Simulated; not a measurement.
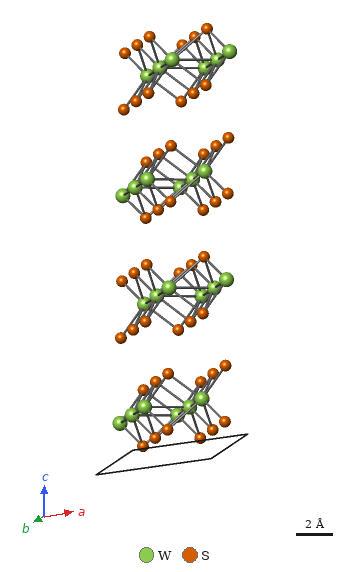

Starting structure of crystalline WS$_{2}$ (set up in P1). Style: ball-and-stick. Shown: the 2 × 3 repeat of the cell, outlined in the plane, without the vacuum, from a free direction.

Case: cell sheared at random, sigma 0.06, atoms nudged by 0.01 Å; relaxed back.

All numbers below come from an electronic-structure code, DFT PBEsol, scalar-relativistic, plane waves, PAW.

The input:
```yaml
crystal:
  lattice:
    - [3.4356658329, 0.0322567409, 0.1765305282]
    - [-1.6898977594, 2.4389416836, -0.0806101239]
    - [1.9412508554, 0.0972040501, 34.8326468679]
  atoms:
    - { symbol: W, position: [0.6642172003, 0.3351234995, 0.4082578738] }
    - { symbol: W, position: [0.667332586, 0.3374986981, 0.7751595484] }
    - { symbol: W, position: [0.3345897299, 0.6649373769, 0.2252353129] }
    - { symbol: W, position: [0.3328565866, 0.6704876511, 0.5914260632] }
    - { symbol: S, position: [0.6692056774, 0.3351843415, 0.1798675137] }
    - { symbol: S, position: [0.6670133627, 0.3318537491, 0.5467883438] }
    - { symbol: S, position: [0.3299263686, 0.6631489592, 0.3625418961] }
    - { symbol: S, position: [0.3295294494, 0.6650783241, 0.729970604] }
    - { symbol: S, position: [0.6657889294, 0.3303706001, 0.2700185118] }
    - { symbol: S, position: [0.6646824423, 0.3314042579, 0.6364592159] }
    - { symbol: S, position: [0.3381969778, 0.6695895331, 0.4537567535] }
    - { symbol: S, position: [0.3366606896, 0.6653230096, 0.8205183628] }
basis:
  ecutwfc: 420
kpoints:
  mp_grid: { grid: [12, 12, 1] }
hamiltonian:
  xc: pbesol
scf:
  occupations: { method: gaussian, width: 0.05 }
output:
  forces: true
  stress: true
  eigenvalues: true
relax:
  adjacent_minimum: "off"
  f_tol: 0.01
  max_steps: 80
```

Command:
```bash
dft run input.yaml --threads 2 --pin off --max-ram 5120MiB --backend cpu --events-out ev --progress --plain --runs-dir out
```

**Where does the relaxation end?**

The energy falls by 1.353 eV per cell of the calculation in 12 geometry steps. The largest force component goes from 2.2 to 0.0018 eV/Å. The forces were under the threshold at step 6 (counted from 0), but the run went on from there. The atom that moves furthest relative to the structure's centre is S12 (1.24 Å within the plane). Largest moves by element: S 1.24 Å, W 1.03 Å. The lattice vectors keep their values. Some distances before and after: W1–S11 2.627 → 2.443 Å, W2–S12 2.615 → 2.443 Å, W3–S5 2.604 → 2.443 Å, W1–S7 2.577 → 2.426 Å. Among the angles between lasting bonds that change: W4–S6–W4 80.6° → 77.3°, W4–S10–W4 81.7° → 78.8°, W2–S12–W2 80.1° → 77.3°. Within 0.06 Å the space group is P-1 at the start and P-1 at the end; at a tighter tolerance it can be lower.

The end point in the same view:

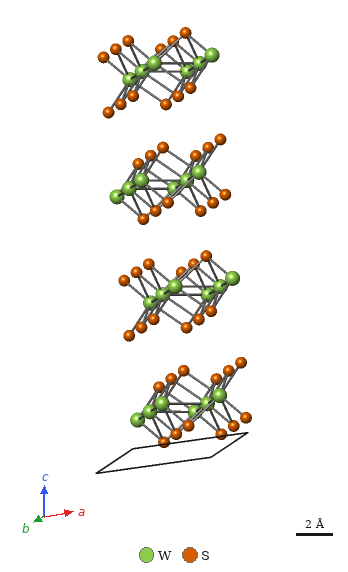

Limits of the set-up: without a dispersion correction the spacing of layers or molecules that only dispersion holds together is unreliable.

The PBEsol relaxation behind this (12 atoms in its input) took 20 min of wall time on 2 threads of Arm Neoverse V1, with a peak memory of 1.4 GiB. The host was shared, and the program was a development build.
